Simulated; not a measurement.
**HfS: density, localisation and related maps**

Input file:

```
crystal:
  lattice:
    - [3.3978467751, 0.0, 0.0]
    - [-1.6989233876, 2.9426216254, 0.0]
    - [0.0, 0.0, 3.4522320211]
  atoms:
    - { symbol: Hf, position: [0.6666666667, 0.3333333333, 0.5] }
    - { symbol: S, position: [0.3333333333, 0.6666666667, 0.0] }
basis:
  ecutwfc: 420
kpoints:
  mp_grid: { grid: [18, 18, 14] }
  band_path:
    path:
      - [[0.0, 0.0, 0.0], [0.5, 0.0, 0.0], [0.33333333, 0.33333333, 0.0], [0.0, 0.0, 0.0], [0.0, 0.0, 0.5], [0.5, 0.0, 0.5], [0.33333333, 0.33333333, 0.5], [0.0, 0.0, 0.5]]
      - [[0.5, 0.0, 0.5], [0.5, 0.0, 0.0]]
      - [[0.33333333, 0.33333333, 0.5], [0.33333333, 0.33333333, 0.0]]
    npoints: 10
hamiltonian:
  xc: pbe
scf:
  occupations: { method: gaussian, width: 0.1 }
output:
  forces: true
  stress: true
  eigenvalues: true
  populations: true
  dos: { projected: true, de: 0.02 }
  bader: false
  write_density: true
  write_potential: true
  elf: true
  volumetric_format: npy
magnetization:
  noncollinear: true
  spin_orbit: true
```

Launched as:

```sh
dft run input.yaml --threads 1 --pin off --max-ram 2560MiB --backend cpu --events-out ev --progress --plain --runs-dir out
```

Below, planes, directions and counts refer to the conventional cell (a = 3.40 Å, b = 3.40 Å, c = 3.45 Å, α = 90.00°, β = 90.00°, γ = 120.00°).

Space group P-6m2; a generated structure, not necessarily the stable one.

Level of theory: DFT PBE, spin-orbit coupling, plane waves, PAW.

The density is the valence pseudo-density of a PAW calculation; it isn't the true density close to the nuclei.

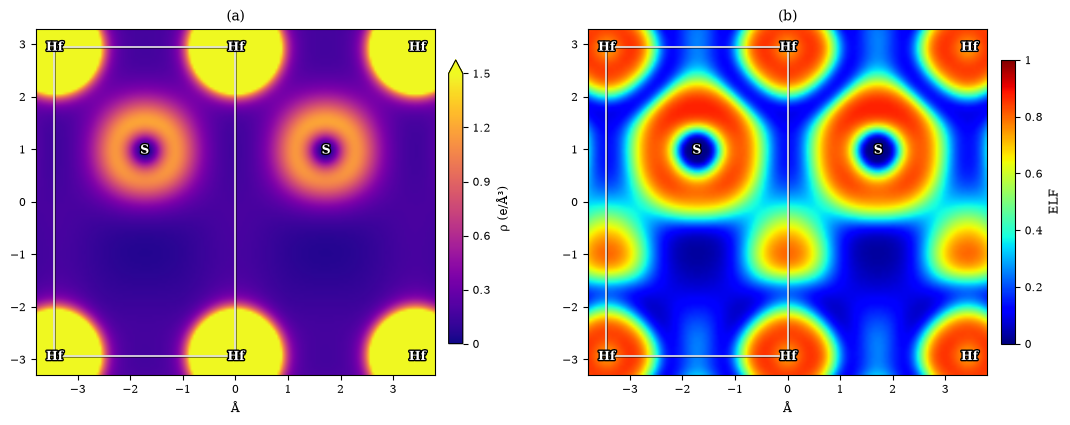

Figure 1. (a) valence electron density; (b) electron localisation function on the (110) plane of the conventional cell.

**What do the fields say about this system?**

The section cuts through Hf and S sites. Hf–S (2.61 Å): ρ is about 0.36 e/Å³ halfway; the ELF peaks at about 0.85 in the valence shell of S, 0.8 Å from its nucleus, and is about 0.30 at the midpoint: no localised pair shows between them. Between the atoms the lowest density in this plane is 0.06 e/Å³. The ELF has a maximum of about 0.80 in the space between the atoms, on no atom or two-centre bond. The features right at Hf lie inside the PAW spheres, where the map follows smoothed inner orbitals and isn't to be read closely.

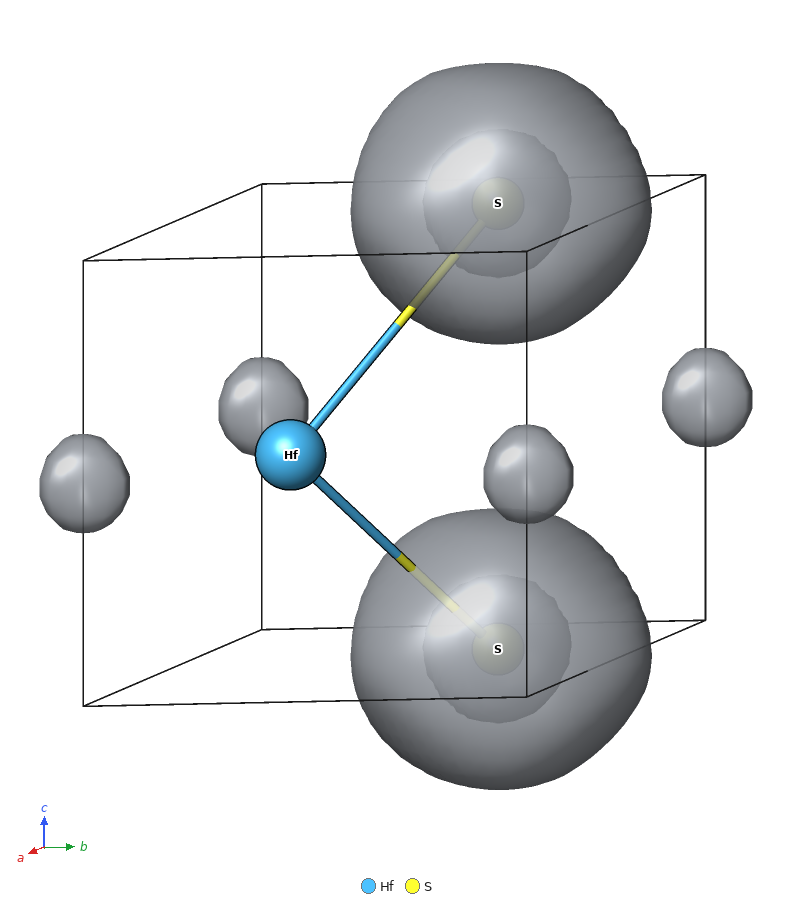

Figure 2. Isosurface of the electron localisation function at 0.7 (grey), seen slightly off an axis. Only the valence region is drawn (cores and ρ < 0.01 e/Å³ removed). Sticks mark near contacts.

**Where are the electrons localised?**

At this value the surface marks out one region wrapped around S (its valence shell) and one pocket between the atoms, centred on no nucleus (multi-centre or interstitial), counted in one cell of 2 atoms. Regions shared between cells count once.

**Metal or insulator at this level of theory?**

It is metallic or semimetallic at this level of theory: no gap opens.

Time and hardware: the PBE single point with spin-orbit coupling behind this (2 atoms in its input) needed 2.6 min (wall time) on one thread of Arm Neoverse V1, with a peak memory of 0.92 GiB. The host was shared, and the program was a development build.
